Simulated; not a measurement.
# SrN$_{2}$: single-point calculation

- system: SrN$_{2}$ (3 atoms in the cell)
- method: DFT PBE, scalar-relativistic, plane waves, PAW, no spin polarisation

The structure derives from an entry of the Crystallography Open Database. It belongs to a series of runs on one base structure; here: input drawn at random. Figures and captions count atoms from 1; the log counts them from 0 in places.

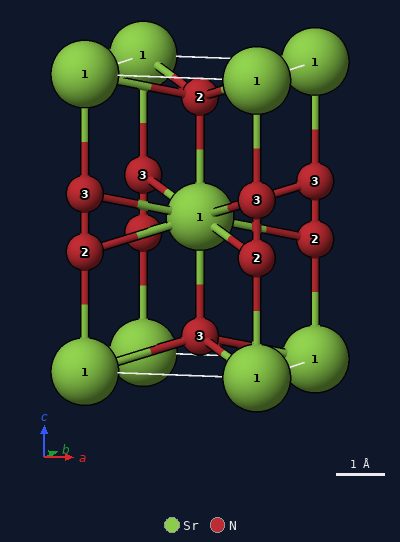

**Figure 1.** The input geometry (ball-and-stick view of the cell 2 times as large as that of the calculation, set on its symmetry axes, seen slightly off an axis; atoms are numbered from 1 in the order of the input). Near neighbours in the crystal (not all of them lie inside the picture): Sr has 10 N at 2.53 to 2.76 Å; N has 1 N at 1.23 Å and 5 Sr at 2.53 to 2.76 Å.

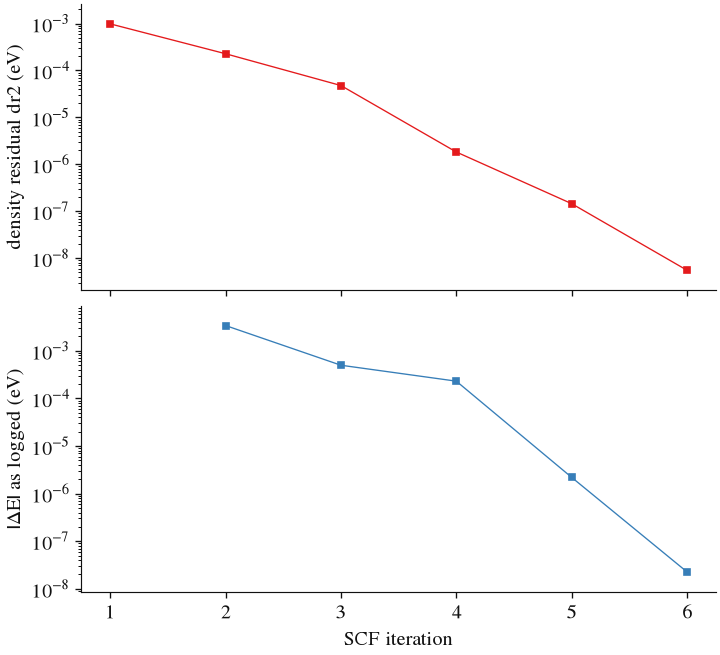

**Figure 2.** Convergence of the self-consistent field: density residual dr2 and size of the energy change against the SCF iteration. The residual falls at every step.

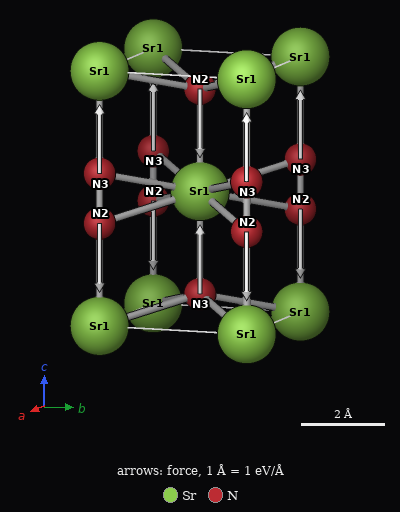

**Figure 3.** Forces on the atoms as white arrows (ball-and-stick view of the cell 2 times as large as that of the calculation, set on its symmetry axes, seen slightly off an axis; atoms are numbered from 1 in the order of the input). The largest act on N2, N3 (1.72 eV/Å). The geometry is not a stationary point of this energy.

The input and output of the run follow.

Input:
```yaml
crystal:
  lattice:
    - [-1.90595, 1.90595, 3.1413]
    - [1.90595, -1.90595, 3.1413]
    - [1.90595, 1.90595, -3.1413]
  atoms:
    - { symbol: Sr, position: [0.0, 0.0, 0.0] }
    - { symbol: "N", position: [0.4024, 0.4024, 0.0] }
    - { symbol: "N", position: [0.5976, 0.5976, 0.0] }
basis:
  ecutwfc: 420
kpoints:
  mp_grid: { kspacing: 1.1 }
hamiltonian:
  xc: pbe
scf:
  occupations: { method: gaussian, width: 0.1 }
  n_extra_bands: 1
output:
  forces: true
  stress: true
  eigenvalues: true
```

Run as:
```bash
dft run input.yaml --threads 1 --pin off --max-ram 1331MiB --backend cpu --events-out ev --progress --plain --runs-dir out
```

What the program printed:
```
scf.n_extra_bands = 1 over 10 filled bands (N_el = 20.0): the run solves 11 bands
Engine: dft, x86_64-unknown-linux-gnu
Pseudopotentials: kind: paw
Pseudopotential: Sr, paw, valence charge 10, recommended cutoff 420 eV (normal), Sr.paw
Pseudopotential: N, paw, valence charge 5, recommended cutoff 420 eV (normal), N.paw
Functional definition: PBE
  parameter kappa = 0.804
  parameter beta = 0.06672455060314922
  exchange = pbe_x(kappa = kappa, mu = beta*pi^2/3)
  correlation = pbe_c(beta = beta)
Crystal: 3 atoms, lattice volume = 45.645 Å³
Basis set: ecut = 420 eV, 895 PW (Γ), exchange–correlation on 60×60×60 points (8 copies of the dense FFT grid, shifted against one another)
Bands: 11, of which v1, the nominal top of the filled ones, is band 10 counted from 1 (9 counted from 0)
Symmetry: 16 space group operations
Space group: I4/mmm (ITA 139), of the structure as read, at distance tolerance 3.6e-5 Å
k-points: 6 of 27
Non-local potential: Sr, projectors of the file, l = 0: 3, l = 1: 2, l = 2: 2
Non-local potential: N, projectors of the file, l = 0: 2, l = 1: 2, l = 2: 1
PAW form: soft (Blöchl's): semilocal exchange-correlation on the pseudo side does not see the compensation charge
PAW one-centre angular grid: Sr, 110 points (default); XC on 64 Gauss nodes
PAW one-centre angular grid: N, 110 points (default); XC on 64 Gauss nodes
Initial density: superposition of atomic densities (neutral atoms: chi_scale 0, normalization atom), corrected by the library's trained network
Initial wavefunctions: pseudopotential atomic-orbital guess
Functional: x = pbe(κ = 0.804, μ = 0.2195149727645171), c = pbe(β = 0.06672455060314922)
SCF iter   1: F=—  HF=-4313.511021 eV  |F-HF|=—  |Δ(HF+E_count)|=         —  Δρ=1.66e-3  dr2=9.83e-4  ethr=1.77e-3  ⟨swp⟩=6.0  Hψ=473  notcnv=0
preconditioner: auto → none  [insulator: Δε(μ)=0.541 eV  Ē_g=12.548 eV  σ=0.100 eV  W_gap=0.64  n_scr=14 (ndim 8)  ℏωp=23.3 eV  f_vac=0.000  D(μ)=5.92/eV (n_scr^D=88)  ε∞_Penn≈4.5]
SCF iter   2: F=—  HF=-4313.514414 eV  |F-HF|=—  |Δ(HF+E_count)|=   3.39e-3  Δρ=9.97e-4  dr2=2.27e-4  ethr=4.92e-6  ⟨swp⟩=3.3  Hψ=197  notcnv=0
SCF iter   3: F=—  HF=-4313.514912 eV  |F-HF|=—  |Δ(HF+E_count)|=   4.97e-4  Δρ=4.27e-4  dr2=4.77e-5  ethr=1.13e-6  ⟨swp⟩=2.5  Hψ=124  notcnv=0
SCF iter   4: F=—  HF=-4313.515142 eV  |F-HF|=—  |Δ(HF+E_count)|=   2.30e-4  Δρ=7.08e-5  dr2=1.83e-6  ethr=2.39e-7  ⟨swp⟩=2.7  Hψ=119  notcnv=0
SCF iter   5: F=—  HF=-4313.515144 eV  |F-HF|=—  |Δ(HF+E_count)|=   2.19e-6  Δρ=1.57e-5  dr2=1.45e-7  ethr=9.15e-9  ⟨swp⟩=2.0  Hψ=127  notcnv=0
SCF iter   6: F=-4313.515144 eV  HF=-4313.515144 eV  |F-HF|=1.50e-9  |Δ(HF+E_count)|=   2.26e-8  Δρ=3.83e-6  dr2=5.53e-9  ethr=5.00e-10  ⟨swp⟩=5.5  Hψ=328  notcnv=0
SCF 1 converged in 6 iterations: F = -4313.515144 eV  dr2 = 5.53e-9
  greatest PAW one-centre occupation: 0.986 electrons in one spin orbital (limit 2), on the Sr atom at site 0 (counted from 0), in its partial waves of l = 0
SCF converged after 6 iterations
Free energy (F): -4313.515144 eV
Harris-Foulkes:  -4313.515144 eV  (|F-HF|=1.50e-9)
Internal energy: -4313.485573 eV  (E = F + TS)
E sigma→0 (E₀):  -4313.500358 eV
Entropy (-TS):   -0.029571 eV (-9.857 meV/atom)
Fermi energy:    9.881141 eV
--- Per-component energies (eV) ---
  E_band       = -88.746204
  E_kinetic    = 507.325878
  E_local      = -1038.924609  (includes V_loc(G=0)·N_el)
  E_nonlocal   = 294.615722
  E_hartree    = 270.587475
  E_xc         = -293.301089
  E_vxc        = -314.436951  (∫ρ·V_xc dr)
  E_paw        = -2948.877349  (= ΣΔE_a)
  E_vpaw       = -78.501770  (= ΣTr[D̂ρ^β])
  E_aug_tail   = 0.000197  (compensation charges beyond the density's cutoff)
  E_ewald      = -1104.911796
  E_smearing   = -0.029571  (= −TS)
  E_closure    = -0.000000  (closes the sum)
  Σ components = -4313.515144   (vs F -4313.515144, Δ=0.00e0)
--- Forces (eV/Å), atoms counted from 1 ---
  atom   1  Sr     0.00000000     0.00000000    -0.00000000
  atom   2  N      0.00000000     0.00000000    -1.72268466
  atom   3  N     -0.00000000     0.00000000     1.72268466
  max |Σ_I F_I| component: 2.22e-16 eV/Å
--- Stress (GPa, compression-positive) ---
        1.985853      -0.000000       0.000000
       -0.000000       1.985853       0.000000
        0.000000      -0.000000       7.936694
  P = ⅓ Tr σ = 3.9695 GPa (39.695 kbar)
--- Band table (eV; the first three rows and the last of 6) ---
  k-point 0: bands = ["-25.7000", "-12.4600", "-7.6892", "-7.6892", "-7.5238", "-0.2798", "2.0980", "3.3189", "3.3189", "8.8146", "8.8146"]
  k-point 1: bands = ["-25.6407", "-12.5198", "-7.9242", "-7.8659", "-7.6803", "-0.3769", "2.3360", "2.9940", "3.2427", "7.4881", "10.7105"]
  k-point 2: bands = ["-25.6604", "-12.6137", "-7.6642", "-7.6478", "-7.6235", "-0.9434", "2.3283", "2.7461", "3.5169", "9.3645", "9.9072"]
  k-point 5: bands = ["-25.6438", "-12.5793", "-7.9706", "-7.7123", "-7.6928", "-0.5409", "2.3255", "2.7033", "3.4484", "10.0794", "10.7126"]
```

Key numbers:

| quantity | value |
| --- | --- |
| outcome | converged |
| space group (tolerance 0.01 Å) | I4/mmm (139) |
| electrons treated | 20 |
| free energy | −4313.5151 eV |
| Fermi energy | 9.881 eV |
| gap on the k-point mesh | none (metallic) |
| pressure | 3.97 GPa |
| largest force (length of the vector) | 1.723 eV/Å |
| hardware | 1 thread of an x86-64 CPU, shared host |
| wall time | 1.1 s |
| peak memory | 0.32 GiB |
